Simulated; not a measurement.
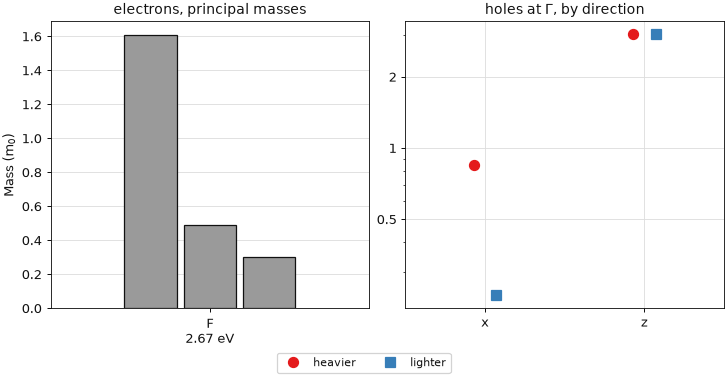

Effective masses at the band extrema of RbLuS2, space group R-3m (No. 166), 4 atoms in the primitive cell, in a cell relaxed beforehand (a = 3.975 Å, c = 22.916 Å (hexagonal axes)), in units of the free-electron mass, from finite differences of the levels. Left, the three principal masses of each conduction valley, with its energy above the valence top; right, the masses of the bands that meet at the valence top.

r2SCAN, built-in PAW set, no spin polarisation, no spin-orbit coupling, 6×6×6 k mesh, 500 eV cutoff, fixed occupations.

What are the masses of the lowest valley?

It lies at F, 2.67 eV above the valence top, with principal masses 1.61, 0.491 and 0.301. Its 3 equivalent valleys give a density-of-states mass N^(2/3) (m1 m2 m3)^(1/3) = 1.29.

How do the hole masses depend on direction?

Along x (in the plane) 0.85 and 0.239; along z (along c) 3.02 and 3.02.

Not shown: a further valence band at Γ, 0.280 eV under the top.

Spin-orbit coupling is left out, which matters for Lu. The PAW data sets were made with another functional. LDA, GGA and most meta-GGA functionals understate gaps. Semilocal functionals put the filled 4f levels of Lu too high. Without spin-orbit coupling the bands that meet at the top aren't the heavy and light holes of experiment. An understated gap makes light masses too light.

The run behind this (4 atoms in its input) took 13 s (wall time) on one thread of Intel Xeon Platinum 8488C (Sapphire Rapids), with a peak memory of 0.61 GiB. Launch command: `dft run input.yaml --threads 1 --pin off --max-ram 3072MiB --backend cpu --events-out ev --progress --plain --runs-dir out`. The host was shared with other jobs. The program was a development build.
